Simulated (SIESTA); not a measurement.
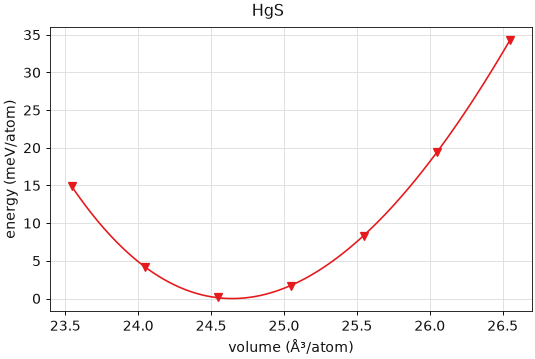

The figure shows the energy against volume for HgS, space group F-43m (No. 216).

The given structure:
```yaml
crystal:
  lattice:
    - [0.00000, 2.92585, 2.92585]
    - [2.92585, 0.00000, 2.92585]
    - [2.92585, 2.92585, 0.00000]
  atoms:
    - { symbol: Hg, position: [0.00000, 0.00000, 0.00000] }
    - { symbol: S, position: [0.75000, 0.75000, 0.75000] }
```

Calculation (SIESTA 5.4.2): DFT in numerical atomic orbitals with pseudopotentials, no spin polarisation; energies at scaled volumes of the given cell, shape and fractions fixed, counted from the fit's minimum, third-order Birch-Murnaghan fit. Level: PBE.

k mesh 8×8×8; occupations Fermi–Dirac; smearing width 0.05 eV; potentials PseudoDojo 0.4 standard, converted to PSML; program settings basis TZDP, mesh cutoff 800 Ry.

From this curve and the settings, what does the calculation give for the pressure at the same points?

The pressure falls from 4.55 GPa at volume 23.54 Å³/atom to −5.37 GPa at 26.55 Å³/atom, and changes sign near 24.65 Å³/atom.

| volume (Å³/atom) | pressure (GPa) |
| --- | --- |
| 23.54 | 4.55 |
| 24.05 | 2.29 |
| 24.55 | 0.35 |
| 25.05 | −1.33 |
| 25.55 | −2.86 |
| 26.05 | −4.15 |
| 26.55 | −5.37 |

Note: short basis over semicore shells; spin-orbit coupling left out, heavy elements; valence orbitals made in semicore potential.

Timing: the PBE equation of state behind this (2 atoms in its input) took 2.4 min of wall time on one thread of Intel Xeon 6975P-C (Granite Rapids). The host was shared with other jobs.
